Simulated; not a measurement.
Here is a crystal structure:

```yaml
crystal:
  lattice:
    - [3.05494, 0.00000, 0.00000]
    - [0.00000, 3.05494, 0.00000]
    - [0.00000, 0.00000, 3.97421]
  atoms:
    - { symbol: Li, position: [0.50000, 0.50000, 0.50000] }
    - { symbol: Bi, position: [0.00000, 0.00000, 0.00000] }
```

**What would you see if this were drawn?**

The solid is LiBi. The lattice is primitive tetragonal and the space group P4/mmm (No. 123). This arrangement goes by the name CuAu (L1₀) type. Counting shared atoms by their share gives 1 Li, 1 Bi, or 2 atoms. Li sits among eight Bi in a distorted cubic arrangement at 2.94 Å. Bi is linked to eight Li and four Bi in a cuboctahedral arrangement (2.94 Å to Li, 3.05 Å to Bi). With all bonds counted the structure is a three-dimensional framework. Leaving out the bonds to Li, what remains is Bi layers parallel to (001).

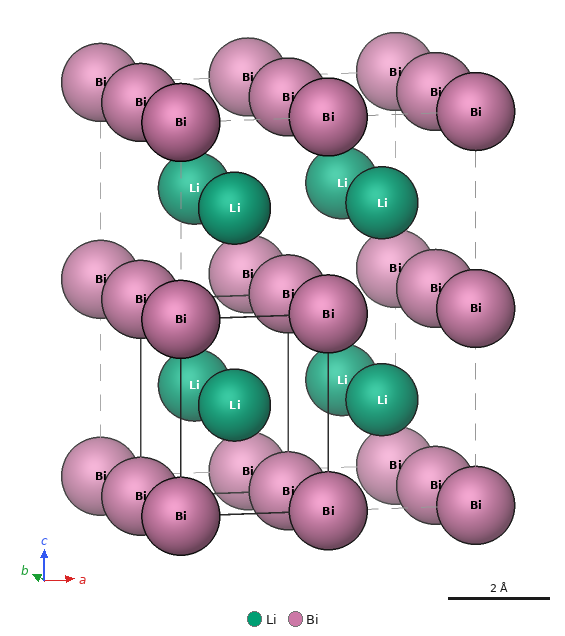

Drawn in the spheres-only manner and seen slightly off an axis. The drawing covers 2×2×2 cells, and the solid lines enclose one conventional unit cell. Colours: lithium teal, bismuth pink.

The initial geometry was a structure listed in the Materials Project. The cell was then strained or its atoms displaced on purpose. It was run through an electronic-structure code as a DFT input.

At this level of theory the cell isn't at rest (compressed, at 15 GPa), so its distances can differ from those at equilibrium, the more so the softer the solid.

The PBEsol single point behind this (2 atoms in its input) took 6.5 s of wall time on one thread (processor not recorded). The program was a development build.
